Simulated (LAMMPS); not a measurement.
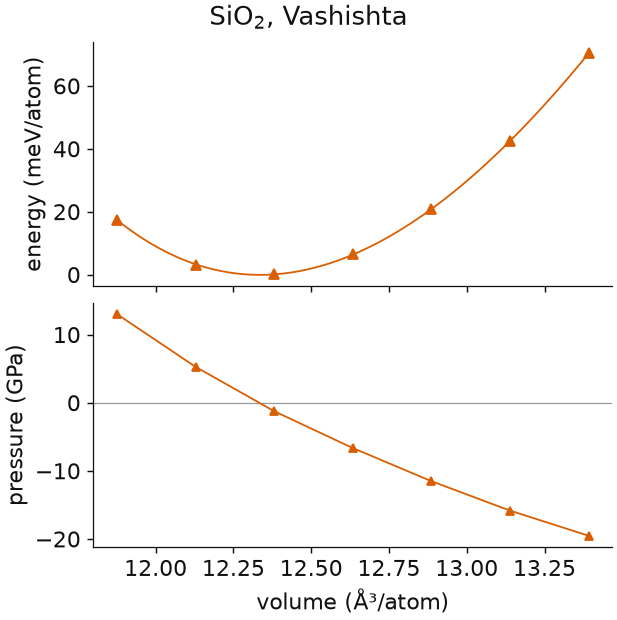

The picture above shows the energy and pressure against volume for SiO₂, space group P3_221 (No. 154).

Cell as given: a = 4.917 Å, b = 4.917 Å, c = 5.432 Å, α = 90.00°, β = 90.00°, γ = 120.00°; 9 atoms.

Computed with LAMMPS 22 Jul 2025 update 4: interatomic potential or force field; energies at scaled volumes of the given cell, shape and fractions fixed unless a setting frees them, counted from the fit's minimum, third-order Birch-Murnaghan fit.

method Vashishta; potentials SiO.1990.vashishta.

Q: How stiff is the solid, and where is its volume at rest?

A: A third-order Birch–Murnaghan fit gives V0 = 12.34 Å³/atom, B0 = 300 GPa and B′ = 5.8.

Q: What does the pressure do across the range?

A: It falls from 13.03 GPa at volume 11.88 Å³/atom to −19.50 GPa at 13.39 Å³/atom, and changes sign near 12.33 Å³/atom.

Limits of the calculation: the atomic fractions, and in a volume scan the shape, are frozen while scaling, which makes layered, chain and framework solids too stiff.

The computed values:

```csv
volume (Å³/atom),energy (meV/atom),pressure (GPa)
11.88,17.53,13.03
12.13,3.22,5.29
12.38,0.24,-1.22
12.63,6.50,-6.63
12.89,20.88,-11.49
13.14,42.47,-15.81
13.39,70.45,-19.50
```

Run time: the LAMMPS run behind this took 0.09 s on one thread of Arm Neoverse V2. Launch command: `lmp -in in.lammps -log none -nocite`. The host was shared with other jobs, which can slow a run.
